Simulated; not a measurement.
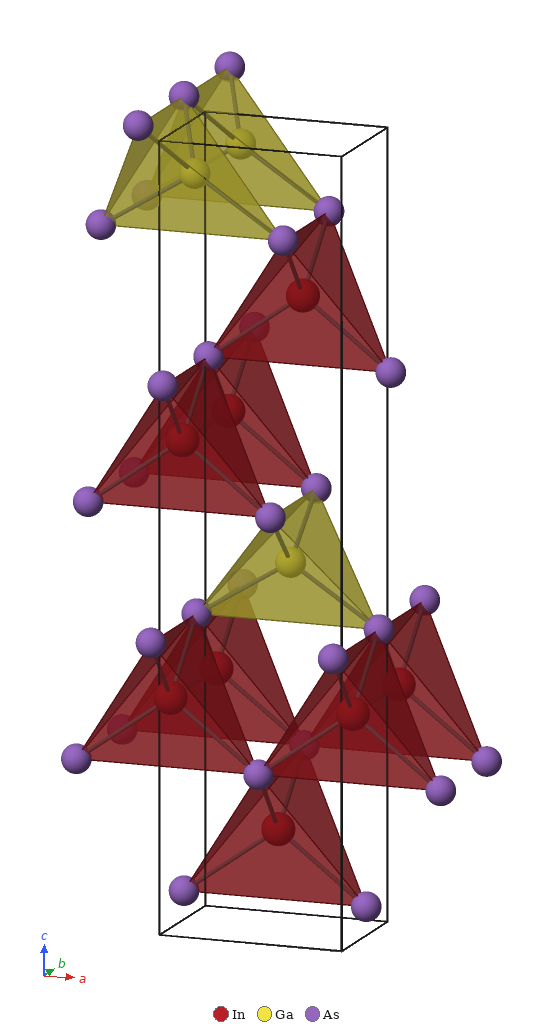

Structure drawing (polyhedral), viewed from a general direction. Atoms at the boundary of the conventional unit cell (the box) are drawn once for each face, edge or corner they touch. A few atoms beyond the faces are included.

In₂GaAs₃, space group Pm (No. 6), a = 4.21 Å, b = 4.21 Å, c = 18.00 Å, α = 90.00°, β = 92.68°, γ = 90.00°.

Level of theory: DFT r2SCAN, scalar-relativistic, plane waves, PAW. Settings were plane waves up to 500 eV, k-points about 0.19 Å⁻¹ apart, Gaussian smearing of 0.03 eV, no spin polarisation.

Question: What is the electronic character?

Answer: A semiconductor at this level, with a gap of 0.17 eV on the k-mesh (the true edges may lie between mesh points, so the gap can be somewhat smaller).

Question: How far is the cell from zero pressure?

Answer: The computed pressure is -0.2 GPa (stretched: it would shrink). The stress isn't hydrostatic: its largest component is 1.7 GPa in size.

Source of the structure: a structure listed in the Materials Project. The cell was then strained or its atoms displaced on purpose. A calculation with the program used it as input.

At this level of theory the run's own cell isn't at rest (forces up to 1.8 eV/Å), so its distances can differ from those at equilibrium, the more so the softer the solid.

Timing: the r2SCAN single point behind this (12 atoms in its input) took 67 s (wall time) on 2 threads of AMD EPYC 9R45 (Zen 5), with a peak memory of 2.1 GiB. The command was `dft run input.yaml --threads 2 --pin off --max-ram 5120MiB --backend cpu --events-out ev --progress --plain --runs-dir out`. The host was shared, and the program was a development build.
